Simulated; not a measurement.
# A series of single points on V

System: V (P6₃/mmc, 2 atoms in the cell).
Method: Kohn-Sham DFT of a periodic cell, LDA, all-electron LAPW, scalar-relativistic, spin-polarised.

The 7 runs differ only in the geometry, by an even scaling of the cell at fixed fractional positions. The structure derives from a Materials Project entry.

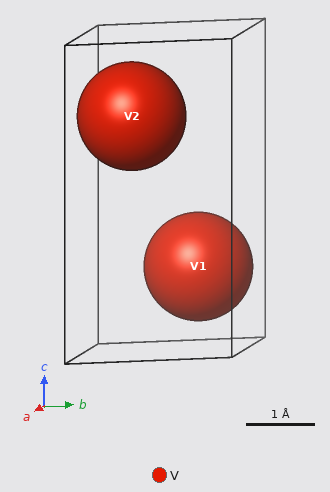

Figure 1. The structure of run 4 (spheres-only view of the cell of the calculation, seen slightly off an axis; atoms are numbered from 1 in the order of the input). An atom can appear more than once, as a periodic image.

### Input of run 4
```yaml
crystal:
  lattice:
    - [2.6042941027, 0.0, 0.0]
    - [-1.3021470513, 2.2553848518, 0.0]
    - [0.0, 0.0, 4.723336]
  atoms:
    - { symbol: V, position: [0.3333333333, 0.6666666667, 0.25], spin: 2.0 }
    - { symbol: V, position: [0.6666666667, 0.3333333333, 0.75], spin: 2.0 }
kpoints:
  mp_grid: { grid: [12, 12, 6] }
scf:
  occupations: { method: fermi_dirac, width: 0.05 }
hamiltonian:
  xc: lda
  pseudopotentials: { kind: all_electron, lapw: { basis_error: 0.001 } }
magnetization:
  spin_polarized: true
output:
  forces: true
  stress: true
  eigenvalues: true
```

Command:
```bash
dft run input.yaml --threads 2 --pin off --max-ram 6144MiB --backend cpu --events-out ev --progress --plain --runs-dir out
```

Run 2 differs from it as follows:
```diff
-    - [2.6042941027, 0.0, 0.0]
-    - [-1.3021470513, 2.2553848518, 0.0]
-    - [0.0, 0.0, 4.723336]
+    - [2.5690966245, 0.0, 0.0]
+    - [-1.2845483122, 2.2249029415, 0.0]
+    - [0.0, 0.0, 4.6594993097]
```

### Results, with one run withheld

```tsv
run	volume per atom (Å³)	free energy per atom, from the lowest run given (meV)	pressure (GPa)
1	13.039	0.00	−2.41
2	13.317	?	?
3	13.594	21.50	−9.75
4	13.872	41.14	−12.88
5	14.149	65.92	−15.69
6	14.427	95.32	−18.22
7	14.704	128.88	−20.49
```

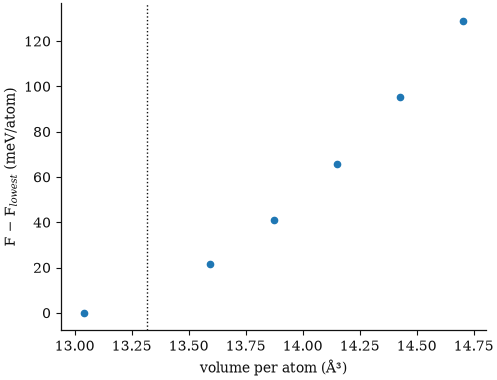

Figure 2. Free energy per atom of the runs given; the dotted line marks run 2.

Fit the runs given and predict run 2.

A cubic polynomial in V^(−2/3) (the Birch–Murnaghan form), fitted to the 6 runs given, misses them by at most 0.03 meV per atom. With x = V^(−2/3) − 0.17260 Å⁻², it reads F = 47.255 − 10324 x + 5.5156e+05 x² − 2.0951e+05 x³ (meV per atom). At run 2 it gives 7.60 meV per atom, and the run itself gives 7.58. The slope of the fit gives a pressure −dF/dV of −6.28 GPa there, and the run prints −6.27 GPa. The fit has no minimum inside this range.

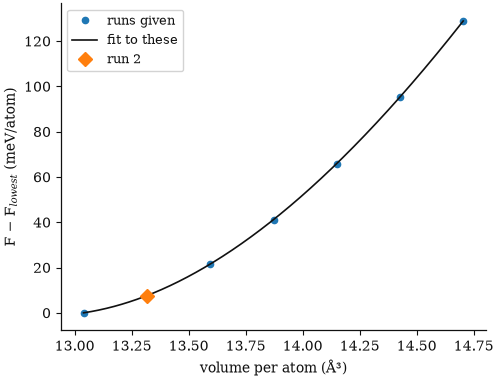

Figure 3. The fit and the withheld run.

### Output, shortened to warnings, some set-up lines, iterations and results (run 2)
```
WARN: the starting moments were not kept: the SCF closed with an absolute magnetisation of 6.1e-7 μB, where they sum to 4 μB in size (2 sites). That is at most 0.1 of that sum. Measured as dr2_m measures the in/out step, that magnetisation stands 4.1e-14 eV from none, at or under the dr2_threshold of 1.0e-7 eV: it is no larger than a step whose dr2_m would equal this threshold. The system may …
Basis set: ecut = 269.47045008919827 eV, 259 PW (Γ), exchange–correlation at level 2
Symmetry: 24 space group operations
k-points: 76 of 864
Initial density: superposition of atomic densities (chi_scale 0.1, normalization cell)
[...]
SCF iter   1: F=—  HF=-51560.334937 eV  |F-HF|=—  |Δ(HF+E_count)|=         —  Δρ=7.27e-2 (↑7.27e-2 ↓6.31e-2)  dr2=1.20e-1  dr2_m=1.08e0  M=0.855 μB ∫|m|=0.855 μB  β_m=0.30  …
SCF iter   2: F=—  HF=-51560.044140 eV  |F-HF|=—  |Δ(HF+E_count)|=   2.91e-1  Δρ=5.22e-2 (↑5.22e-2 ↓4.81e-2)  dr2=5.03e-2  dr2_m=5.99e-1  M=0.710 μB ∫|m|=0.711 μB  β_m=0.65  …
SCF iter   3: F=—  HF=-51560.088673 eV  |F-HF|=—  |Δ(HF+E_count)|=   4.45e-2  Δρ=1.66e-2 (↑1.66e-2 ↓1.02e-2)  dr2=6.46e-2  dr2_m=2.37e-2  M=0.115 μB ∫|m|=0.115 μB  β_m=0.55  …
SCF iter   4: F=—  HF=-51559.911461 eV  |F-HF|=—  |Δ(HF+E_count)|=         —  Δρ=2.47e-3 (↑2.47e-3 ↓1.85e-3)  dr2=8.00e-4  dr2_m=9.68e-4  M=0.033 μB ∫|m|=0.033 μB  β_m=0.77  …
SCF iter   5: F=—  HF=-51559.911810 eV  |F-HF|=—  |Δ(HF+E_count)|=   3.49e-4  Δρ=3.41e-4 (↑2.97e-4 ↓3.41e-4)  dr2=2.42e-5  dr2_m=1.87e-5  M=0.005 μB ∫|m|=0.005 μB  β_m=0.88  …
SCF iter   6: F=—  HF=-51559.911934 eV  |F-HF|=—  |Δ(HF+E_count)|=   1.24e-4  Δρ=8.58e-5 (↑8.58e-5 ↓4.83e-5)  dr2=1.50e-6  dr2_m=8.60e-7  M=0.001 μB ∫|m|=0.001 μB  β_m=0.84  …
SCF iter   7: F=—  HF=-51559.911935 eV  |F-HF|=—  |Δ(HF+E_count)|=   6.56e-7  Δρ=1.81e-5 (↑1.19e-5 ↓1.81e-5)  dr2=2.19e-8  dr2_m=5.26e-8  M=0.000 μB ∫|m|=0.000 μB  β_m=0.91  …
SCF iter   8: F=—  HF=-51559.911935 eV  |F-HF|=—  |Δ(HF+E_count)|=   5.69e-8  Δρ=2.03e-6 (↑2.03e-6 ↓1.28e-6)  dr2=3.26e-10  dr2_m=6.29e-10  M=-0.000 μB ∫|m|=0.000 μB  …
SCF iter   9: F=—  HF=-51559.911935 eV  |F-HF|=—  |Δ(HF+E_count)|=   1.07e-9  Δρ=2.40e-7 (↑1.28e-7 ↓2.40e-7)  dr2=4.14e-12  dr2_m=8.10e-12  M=-0.000 μB ∫|m|=0.000 μB  …
SCF iter  10: F=-51559.911935 eV  HF=-51559.911935 eV  |F-HF|=7.28e-12  |Δ(HF+E_count)|=  8.00e-11  Δρ=3.04e-8 (↑3.04e-8 ↓1.83e-8)  dr2=1.44e-13  dr2_m=1.24e-13  M=0.000 μB …
SCF 1 converged in 10 iterations: F = -51559.911935 eV  dr2 = 1.44e-13
WARN: the starting moments were not kept: the SCF closed with an absolute magnetisation of 6.1e-7 μB, where they sum to 4 μB in size (2 sites). That is at most 0.1 of that sum. Measured as dr2_m measures the in/out step, that magnetisation stands 4.1e-14 eV from none, at or under the dr2_threshold …
SCF converged after 10 iterations
Magnetization: 0.0000 μB (13.0000 up, 13.0000 down)
Absolute magnetization: 0.0000 μB (∫|ρ↑−ρ↓|)
Spin contamination: 0.0000 ħ² per cell (⟨S²⟩ above its minimum at these occupations)
Per-site moments (μB) at R_I (Å): [(2.554941751498063e-7, 1.2845482930816374), (2.554941751498063e-7, 1.2845482930816374)]
Free energy (F): -51559.911935 eV
Harris-Foulkes:  -51559.911935 eV  (|F-HF|=7.28e-12)
Internal energy: -51559.888902 eV  (E = F + TS)
E sigma→0 (E₀):  -51559.900419 eV
Entropy (-TS):   -0.023032 eV (-11.516 meV/atom)
Fermi energy:    17.306329 eV
--- Per-component energies (eV) ---
  E_band       = -269.842356
  E_kinetic    = 52078.165576
  E_xc         = -2367.227943
  E_electrostatic = -101270.826536  (all electrons and nuclei)
  E_smearing   = -0.023032  (= −TS)
  E_closure    = 0.000000  (closes the sum)
  E_atoms      = -51541.581407  (free atoms, spherical and without spin; not in F)
[...]
```

Warnings of the run: starting moments were lost or changed.

Timing: 7 timed runs behind this (LDA single point; inputs of 2 atoms) took 15 to 16 s of wall time each (median 16 s), on 2 threads of Arm Neoverse V1. The hosts were shared with other jobs. The program was a development build.
